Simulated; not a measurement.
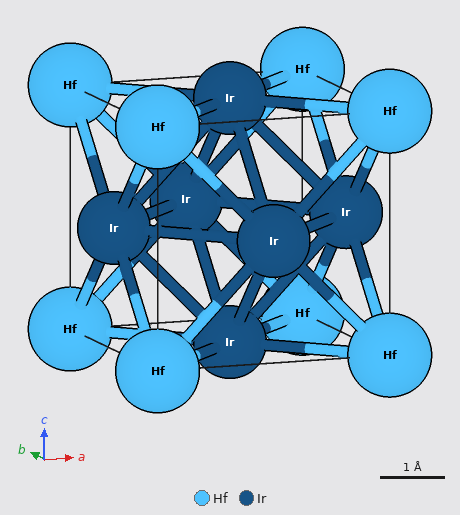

The starting point is a symmetric starting cell of HfIr$_{3}$. Style: ball-and-stick. Shown: the cell of the calculation, slightly off an axis.

Theory: DFT PBEsol, scalar-relativistic, plane waves, PAW. (plane-wave cutoff 420 eV; k-point mesh 12 × 12 × 12; occupations gaussian; smearing width 0.1 eV; no spin polarisation)

The variant: All lengths are scaled by −3.3 % (volume −9.7 %), the atoms keeping their fractional coordinates. No relaxation follows. The starting cell wasn't computed here and needn't be at equilibrium, so the pressure needn't be due to the change alone.

### What does the calculation give for the changed structure?

Among the bonded contacts that change: Hf–Ir 2.776 → 2.684 Å, Ir–Ir 2.776 → 2.684 Å. The space group stays Pm-3m (No. 221). The pressure is 38.7 GPa (not all of it need come from the change, since the unchanged cell can be under pressure at this level too). All forces vanish by symmetry.

Drawn alike, the variant:

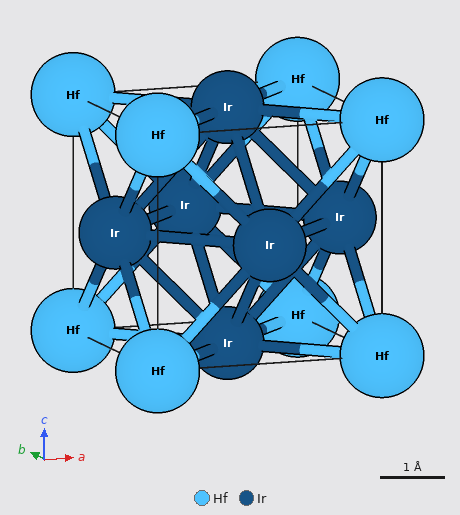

Time and hardware: the PBEsol single point behind this (4 atoms in its input) took 14 s of wall time on one thread (processor not recorded). The program was a development build.
